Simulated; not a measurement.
## BN: geometry relaxation (part 1 of 2)

The run: geometry relaxation of BN (F-43m, 2 atoms in the cell). Method and program: DFT, PBE, plane waves, PAW, no spin polarisation.

The structure derives from an entry of the Crystallography Open Database. Figures and captions count atoms from 1; the log counts them from 0 in places.

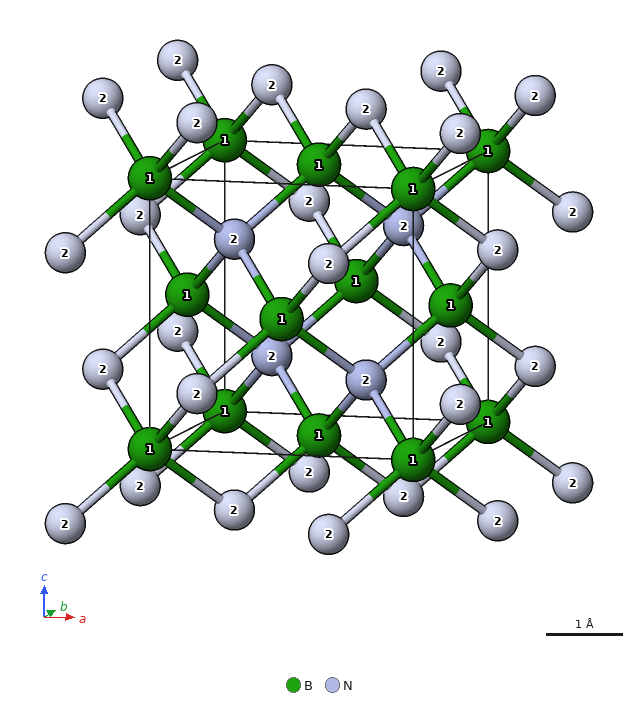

*The structure as given in the input (ball-and-stick view of the cell 4 times as large as that of the calculation, set on its symmetry axes, seen slightly off an axis; neighbours outside the cell are drawn fainter; atoms are numbered from 1 in the order of the input).*

**Key numbers**

```csv
quantity,value
outcome,converged
space group (tolerance 0.01 Å),F-43m (216)
electrons treated,8
free energy,−542.2760 eV
Fermi energy,13.282 eV
gap on the k-point mesh,4.46 eV
pressure,0.01 GPa
final volume,11.91 Å³
largest force (length of the vector) at the end,under 0.001 eV/Å
final cell,"a = 2.563 Å, b = 2.563 Å, c = 2.563 Å, α = 60.00°, β = 60.00°, γ = 60.00°"
hardware,"1 thread of Arm Neoverse V1, 24 GiB of memory available, shared host"
wall time,4 s
peak memory,0.26 GiB
```

**Input**
```yaml
crystal:
  lattice:
    - [0.0, 1.8075, 1.8075]
    - [1.8075, 0.0, 1.8075]
    - [1.8075, 1.8075, 0.0]
  atoms:
    - { symbol: B, position: [0.0, 0.0, 0.0] }
    - { symbol: "N", position: [0.25, 0.25, 0.25] }
kpoints:
  mp_grid: { grid: [10, 10, 10] }
hamiltonian:
  xc: pbe
scf:
  occupations: { method: fermi_dirac, width: 0.02 }
relax:
  f_tol: 0.005
  cell: {}
output:
  write_density: true
  write_potential: true
  elf: true
  volumetric_format: npy
```

Launched with:
```bash
dft run input.yaml --threads 1 --pin off --max-ram 2304MiB --backend cpu --events-out ev --progress --plain --runs-dir out
```

**What the program printed**
```
Engine: dft, aarch64-unknown-linux-gnu
Pseudopotentials: kind: paw
Pseudopotential: B, paw, valence charge 3, recommended cutoff 420 eV (normal), B.paw
Pseudopotential: N, paw, valence charge 5, recommended cutoff 420 eV (normal), N.paw
Functional definition: PBE
  parameter kappa = 0.804
  parameter beta = 0.06672455060314922
  exchange = pbe_x(kappa = kappa, mu = beta*pi^2/3)
  correlation = pbe_c(beta = beta)
Crystal: 2 atoms, lattice volume = 11.810 Å³
Basis set: ecut = 420 eV, 259 PW (Γ), exchange–correlation on 36×36×36 points (8 copies of the dense FFT grid, shifted against one another)
Bands: 8, of which v1, the nominal top of the filled ones, is band 4 counted from 1 (3 counted from 0)
Symmetry: 24 space group operations
Space group: F-43m (ITA 216), of the structure as read, at distance tolerance 2.3e-5 Å
k-points: 47 of 1000 (time reversal used)
Non-local potential: B, projectors of the file, l = 0: 2, l = 1: 2, l = 2: 1
Non-local potential: N, projectors of the file, l = 0: 2, l = 1: 2, l = 2: 1
PAW form: soft (Blöchl's): semilocal exchange-correlation on the pseudo side does not see the compensation charge
PAW one-centre angular grid: B, 110 points (default); XC on 64 Gauss nodes
PAW one-centre angular grid: N, 110 points (default); XC on 64 Gauss nodes
Initial density: superposition of atomic densities (neutral atoms: chi_scale 0, normalization atom), corrected by the library's trained network
Initial wavefunctions: pseudopotential atomic-orbital guess
Functional: x = pbe(κ = 0.804, μ = 0.2195149727645171), c = pbe(β = 0.06672455060314922)
SCF iter   1: F=—  HF=-542.274593 eV  |F-HF|=—  |Δ(HF+E_count)|=         —  Δρ=1.55e-3  dr2=1.41e-4  ethr=1.77e-3  ⟨swp⟩=4.9  Hψ=2443  notcnv=0
preconditioner: auto → none  [insulator: Δε(μ)=4.474 eV  Ē_g=20.011 eV  σ=0.020 eV  W_gap=1.00  n_scr=0 (ndim 8)  ℏωp=30.6 eV  f_vac=0.000  D(μ)=0.00/eV (n_scr^D=0)  ε∞_Penn≈3.3]
SCF iter   2: F=—  HF=-542.274739 eV  |F-HF|=—  |Δ(HF+E_count)|=   1.46e-4  Δρ=8.21e-4  dr2=2.22e-5  ethr=1.77e-6  ⟨swp⟩=2.0  Hψ=936  notcnv=0
SCF iter   3: F=—  HF=-542.274787 eV  |F-HF|=—  |Δ(HF+E_count)|=   4.88e-5  Δρ=3.55e-4  dr2=5.43e-6  ethr=2.77e-7  ⟨swp⟩=2.3  Hψ=549  notcnv=0
iter 4 did not close the SCF: its close was put off for the readings that it lacked (scf_convergence_deferred on its scf_iter line)
SCF iter   4: F=-542.274801 eV  HF=-542.274801 eV  |F-HF|=1.74e-8  |Δ(HF+E_count)|=   1.39e-5  Δρ=2.37e-5  dr2=1.90e-8  ethr=6.79e-8  ⟨swp⟩=2.3  Hψ=544  notcnv=0
iter 5 did not close the SCF: its close was put off for the readings that it lacked (scf_convergence_deferred on its scf_iter line)
SCF iter   5: F=-542.274801 eV  HF=-542.274801 eV  |F-HF|=4.92e-9  |Δ(HF+E_count)|=   1.66e-8  Δρ=9.26e-6  dr2=2.53e-9  ethr=2.37e-10  ⟨swp⟩=1.8  Hψ=440  notcnv=0
SCF iter   6: F=-542.274801 eV  HF=-542.274801 eV  |F-HF|=6.59e-12  |Δ(HF+E_count)|=   5.49e-9  Δρ=8.30e-7  dr2=2.76e-11  ethr=3.17e-11  ⟨swp⟩=4.3  Hψ=1674  notcnv=0
SCF 1 converged in 6 iterations: F = -542.274801 eV  dr2 = 2.76e-11
  greatest PAW one-centre occupation: 0.787 electrons in one spin orbital (limit 2), on the N atom at site 1 (counted from 0), in its partial waves of l = 0
relax step   1: F+E_penalty+E_count = -542.27480144 eV  Δ(F+E_penalty+E_count) = +0.000e0 eV  max|allowed force component| = 4.950e-16 eV/Å  Δτ_max = 0.0000 Å  P = +3.029 GPa  Ω = 11.810 Å³  (6 SCF iters, dr2 threshold 1.00e-7 eV, accepted)
Crystal: 2 atoms, lattice volume = 11.864 Å³
Initial density: handed on by an earlier stage of this run
Initial wavefunctions: those handed on with the density
iter 1 solved again at ethr=1.64e-6 eV; its pass at ethr=3.10e-3 eV (dr2=1.31e-4 eV) is discarded
SCF iter   1: F=—  HF=-542.275189 eV  |F-HF|=—  |Δ(HF+E_count)|=         —  Δρ=1.11e-3  dr2=1.27e-4  ethr=1.64e-6  ⟨swp⟩=1.0  Hψ=2658  notcnv=0
preconditioner: auto → none  [insulator: Δε(μ)=4.459 eV  Ē_g=19.943 eV  σ=0.020 eV  W_gap=1.00  n_scr=0 (ndim 8)  ℏωp=30.5 eV  f_vac=0.000  D(μ)=0.00/eV (n_scr^D=0)  ε∞_Penn≈3.3]
SCF iter   2: F=—  HF=-542.275159 eV  |F-HF|=—  |Δ(HF+E_count)|=   3.03e-5  Δρ=4.18e-4  dr2=1.56e-5  ethr=1.59e-6  ⟨swp⟩=2.5  Hψ=565  notcnv=0
SCF iter   3: F=—  HF=-542.275156 eV  |F-HF|=—  |Δ(HF+E_count)|=   2.90e-6  Δρ=1.45e-4  dr2=2.23e-6  ethr=1.95e-7  ⟨swp⟩=2.0  Hψ=510  notcnv=0
SCF iter   4: F=-542.275156 eV  HF=-542.275156 eV  |F-HF|=1.80e-8  |Δ(HF+E_count)|=   1.12e-7  Δρ=2.24e-5  dr2=2.09e-8  ethr=2.50e-9  ⟨swp⟩=5.7  Hψ=1938  notcnv=0
SCF 2 converged in 4 iterations: F = -542.275156 eV  dr2 = 2.09e-8
relax step   2: F+E_penalty+E_count = -542.27515607 eV  Δ(F+E_penalty+E_count) = -3.546e-4 eV  max|allowed force component| = 1.532e-16 eV/Å  Δτ_max = 0.0000 Å  P = +1.247 GPa  Ω = 11.864 Å³  energy of the carried Pulay correction = -3.638e-4 eV  (4 SCF iters, dr2 threshold 2.00e-7 eV, accepted)
Crystal: 2 atoms, lattice volume = 11.902 Å³
iter 1 solved again at ethr=8.08e-7 eV; its pass at ethr=3.10e-3 eV (dr2=6.47e-5 eV) is discarded
SCF iter   1: F=—  HF=-542.275064 eV  |F-HF|=—  |Δ(HF+E_count)|=         —  Δρ=7.76e-4  dr2=6.27e-5  ethr=8.08e-7  ⟨swp⟩=1.0  Hψ=2654  notcnv=0
preconditioner: auto → none  [insulator: Δε(μ)=4.458 eV  Ē_g=19.898 eV  σ=0.020 eV  W_gap=1.00  n_scr=0 (ndim 8)  ℏωp=30.4 eV  f_vac=0.000  D(μ)=0.00/eV (n_scr^D=0)  ε∞_Penn≈3.3]
SCF iter   2: F=—  HF=-542.275051 eV  |F-HF|=—  |Δ(HF+E_count)|=   1.26e-5  Δρ=2.97e-4  dr2=7.83e-6  ethr=7.84e-7  ⟨swp⟩=2.5  Hψ=567  notcnv=0
SCF iter   3: F=—  HF=-542.275050 eV  |F-HF|=—  |Δ(HF+E_count)|=   1.28e-6  Δρ=1.04e-4  dr2=1.14e-6  ethr=9.79e-8  ⟨swp⟩=1.9  Hψ=505  notcnv=0
SCF iter   4: F=-542.275050 eV  HF=-542.275050 eV  |F-HF|=1.01e-8  |Δ(HF+E_count)|=   1.35e-8  Δρ=1.64e-5  dr2=1.12e-8  ethr=2.50e-9  ⟨swp⟩=7.8  Hψ=1799  notcnv=0
SCF 3 converged in 4 iterations: F = -542.275050 eV  dr2 = 1.12e-8
  greatest PAW one-centre occupation: 0.786 electrons in one spin orbital (limit 2), on the N atom at site 1 (counted from 0), in its partial waves of l = 0
relax step   3: F+E_penalty+E_count = -542.27505012 eV  Δ(F+E_penalty+E_count) = +1.059e-4 eV  max|allowed force component| = 1.746e-16 eV/Å  Δτ_max = 0.0000 Å  P = +0.014 GPa  Ω = 11.902 Å³  energy of the carried Pulay correction = -6.194e-4 eV  (4 SCF iters, dr2 threshold 2.00e-7 eV, accepted)
Initial wavefunctions: pseudopotential atomic-orbital guess (no wavefunctions were taken with the density)
iter 1 solved again at ethr=1.09e-8 eV; its pass at ethr=3.10e-3 eV (dr2=8.75e-7 eV) is discarded
SCF iter   1: F=—  HF=-542.275887 eV  |F-HF|=—  |Δ(HF+E_count)|=         —  Δρ=9.20e-5  dr2=1.57e-7  ethr=1.09e-8  ⟨swp⟩=3.0  Hψ=3607  notcnv=0
preconditioner: auto → none  [insulator: Δε(μ)=4.463 eV  Ē_g=19.899 eV  σ=0.020 eV  W_gap=1.00  n_scr=0 (ndim 8)  ℏωp=30.4 eV  f_vac=0.000  D(μ)=0.00/eV (n_scr^D=0)  ε∞_Penn≈3.3]
SCF iter   2: F=—  HF=-542.275891 eV  |F-HF|=—  |Δ(HF+E_count)|=   3.36e-6  Δρ=4.34e-5  dr2=3.57e-8  ethr=1.96e-9  ⟨swp⟩=2.1  Hψ=567  notcnv=0
SCF iter   3: F=—  HF=-542.275891 eV  |F-HF|=—  |Δ(HF+E_count)|=   7.52e-8  Δρ=1.32e-5  dr2=8.89e-9  ethr=4.47e-10  ⟨swp⟩=2.7  Hψ=590  notcnv=0
SCF iter   4: F=—  HF=-542.275891 eV  |F-HF|=—  |Δ(HF+E_count)|=   1.51e-9  Δρ=1.60e-6  dr2=9.73e-11  ethr=1.11e-10  ⟨swp⟩=2.7  Hψ=576  notcnv=0
SCF iter   5: F=-542.275891 eV  HF=-542.275891 eV  |F-HF|=2.05e-12  |Δ(HF+E_count)|=  1.28e-10  Δρ=1.56e-7  dr2=8.06e-13  ethr=1.00e-12  ⟨swp⟩=5.1  Hψ=1323  notcnv=0
SCF 4 converged in 5 iterations: F = -542.275891 eV  dr2 = 8.06e-13
relax step   4: F+E_penalty+E_count = -542.27589080 eV  Δ(F+E_penalty+E_count) = -8.407e-4 eV  max|allowed force component| = 1.561e-16 eV/Å  Δτ_max = 0.0000 Å  P = +0.110 GPa  Ω = 11.902 Å³  stress off target by 1.10e-1 GPa  SCF on the basis re-selected at this cell (its energy is not comparable with the rows above)  (5 SCF iters)
basis re-selected at this cell: Δ(F+E_penalty+E_count) = -8.407e-4 eV, ΔP = +0.097 GPa vs the last step (what re-selecting the basis moved, of the pressure what is left beyond the Pulay correction that the steps carried, after the strain that the cell walked since its last selection, with what the two solves' SCF thresholds leave and, on support functions, any second-order correction that the steps lacked; it is no measure of the basis error at this ecutwfc). This SCF's stress stands 1.10e-1 GPa from its target on what of the cell is left free (relax.cell.stress_tol is 5.00e-2 GPa) and its largest allowed force component is 1.56e-16 eV/Å (relax.f_tol is 5.00e-3 eV/Å): not within both, so this SCF does not close the relaxation
Crystal: 2 atoms, lattice volume = 11.906 Å³
iter 1 solved again at ethr=6.46e-9 eV; its pass at ethr=3.10e-3 eV (dr2=5.17e-7 eV) is discarded
SCF iter   1: F=—  HF=-542.275866 eV  |F-HF|=—  |Δ(HF+E_count)|=         —  Δρ=6.98e-5  dr2=5.02e-7  ethr=6.46e-9  ⟨swp⟩=1.0  Hψ=2655  notcnv=0
preconditioner: auto → none  [insulator: Δε(μ)=4.462 eV  Ē_g=19.895 eV  σ=0.020 eV  W_gap=1.00  n_scr=0 (ndim 8)  ℏωp=30.4 eV  f_vac=0.000  D(μ)=0.00/eV (n_scr^D=0)  ε∞_Penn≈3.3]
SCF iter   2: F=—  HF=-542.275869 eV  |F-HF|=—  |Δ(HF+E_count)|=   3.06e-6  Δρ=2.64e-5  dr2=6.27e-8  ethr=6.27e-9  ⟨swp⟩=2.5  Hψ=564  notcnv=0
SCF iter   3: F=-542.275869 eV  HF=-542.275869 eV  |F-HF|=1.88e-9  |Δ(HF+E_count)|=   1.18e-8  Δρ=9.17e-6  dr2=8.95e-9  ethr=3.81e-10  ⟨swp⟩=6.7  Hψ=1552  notcnv=0
SCF 5 converged in 3 iterations: F = -542.275869 eV  dr2 = 8.95e-9
relax step   5: F+E_penalty+E_count = -542.27586934 eV  Δ(F+E_penalty+E_count) = +2.146e-5 eV  max|allowed force component| = 1.492e-16 eV/Å  Δτ_max = 0.0000 Å  P = +0.003 GPa  Ω = 11.906 Å³  energy of the carried Pulay correction = -2.266e-5 eV  (3 SCF iters, dr2 threshold 3.05e-8 eV, accepted)
iter 1 solved again at ethr=8.41e-9 eV; its pass at ethr=3.10e-3 eV (dr2=6.73e-7 eV) is discarded
SCF iter   1: F=—  HF=-542.275969 eV  |F-HF|=—  |Δ(HF+E_count)|=         —  Δρ=1.40e-5  dr2=9.47e-9  ethr=8.41e-9  ⟨swp⟩=3.0  Hψ=3620  notcnv=0
preconditioner: auto → none  [insulator: Δε(μ)=4.463 eV  Ē_g=19.895 eV  σ=0.020 eV  W_gap=1.00  n_scr=0 (ndim 8)  ℏωp=30.4 eV  f_vac=0.000  D(μ)=0.00/eV (n_scr^D=0)  ε∞_Penn≈3.3]
SCF iter   2: F=—  HF=-542.275972 eV  |F-HF|=—  |Δ(HF+E_count)|=   3.19e-6  Δρ=7.16e-6  dr2=2.05e-9  ethr=1.18e-10  ⟨swp⟩=1.2  Hψ=398  notcnv=0
SCF iter   3: F=—  HF=-542.275972 eV  |F-HF|=—  |Δ(HF+E_count)|=   1.32e-9  Δρ=2.63e-6  dr2=6.70e-10  ethr=2.57e-11  ⟨swp⟩=2.4  Hψ=579  notcnv=0
SCF iter   4: F=-542.275972 eV  HF=-542.275972 eV  |F-HF|=1.02e-12  |Δ(HF+E_count)|=  1.86e-10  Δρ=3.00e-7  dr2=4.40e-12  ethr=1.00e-12  ⟨swp⟩=3.9  Hψ=1594  notcnv=0
SCF 6 converged in 4 iterations: F = -542.275972 eV  dr2 = 4.40e-12
relax step   6: F+E_penalty+E_count = -542.27597245 eV  Δ(F+E_penalty+E_count) = -1.031e-4 eV  max|allowed force component| = 1.480e-16 eV/Å  Δτ_max = 0.0000 Å  P = +0.008 GPa  Ω = 11.906 Å³  stress off target by 8.32e-3 GPa  SCF on the basis re-selected at this cell (its energy is not comparable with the rows above)  (4 SCF iters)
```

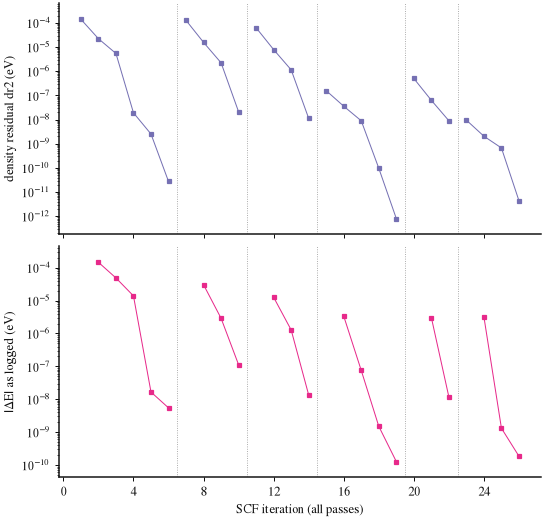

*Convergence of the self-consistent field: density residual dr2 and size of the energy change against the SCF iteration. The dotted lines part the SCF passes of the relaxation: geometry steps, rejected trials and re-solves on a re-selected basis.*

The 6 passes take 3 to 6 iterations each, 26 in all.
